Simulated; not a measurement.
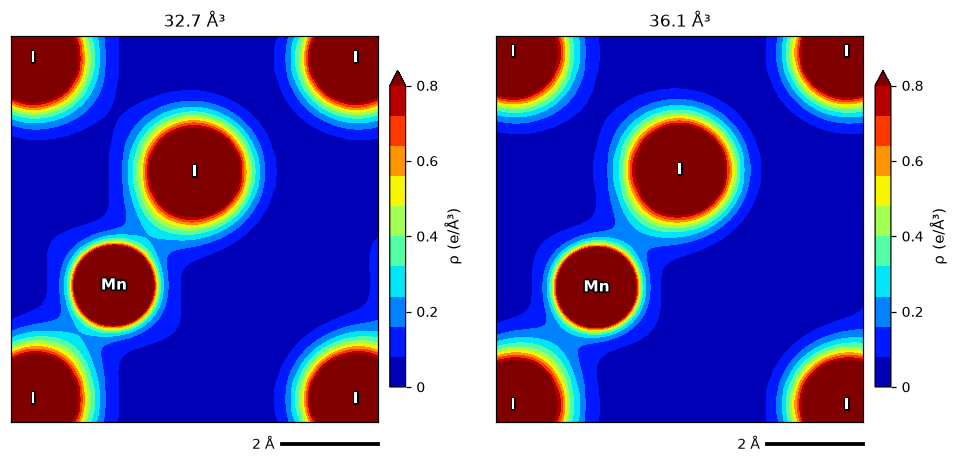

MnI2. The valence electron density of cells scaled evenly to different volumes (given per atom above each panel), on the (110) plane of each (indices in the axes of the cell below), at one length scale and on one colour scale.

Spin-polarised.

The calculation used Kohn-Sham DFT of a periodic cell, r2SCAN, built-in PAW.

Core electrons are frozen (PAW), and the valence fields are smoothed inside the atomic spheres.

The largest cell:

```
I Mn
1.0
     4.24159    0.00000    0.00000
    -2.12079    3.67332    0.00000
     0.00000    0.00000    6.95376
I Mn
2 1
Direct
  0.66667 0.33333 0.75000
  0.33333 0.66667 0.25000
  0.00000 0.00000 0.00000
```

| volume (Å³/atom) | Mn–I contact in the plane (Å) | ρ at its midpoint (e/Å³) | pressure (GPa) | gap on the mesh (eV) | largest moment (μB) | 
| --- | --- | --- | --- | --- | --- |
| 32.71 | 2.906 | 0.288 | 0.9 | 1.99 | 4.56 | 
| 34.07 | 2.945 | ? | ? | ? | ? | 
| 36.11 | 3.003 | 0.248 | −2.2 | 2.31 | 4.64 | 

**Estimate the missing row, and compare with the calculation.**

Over the known rows ln ρ falls by 1.54 per Å of Mn–I distance (the line through the two), which gives 0.271 e/Å³ at 2.945 Å; the calculation gives 0.271 e/Å³. For the pressure, a straight line in volume between the neighbouring rows gives −0.3 GPa; the calculation gives −0.6. For the gap on the mesh, a straight line in volume between the neighbouring rows gives 2.12 eV; the calculation gives 2.13. For the largest moment, a straight line in volume between the neighbouring rows gives 4.59 μB; the calculation gives 4.60.

Cost: 3 timed runs behind this (r2SCAN single point; inputs of 3 atoms) took 21 to 28 s of wall time each, on 2 threads of Intel Xeon at 2.7 GHz. Launch command: `dft run input.yaml --threads 2 --pin off --max-ram 5632MiB --backend cpu --events-out ev --progress --plain --runs-dir out`. The hosts were shared, so the times are rough. The program was a development build.
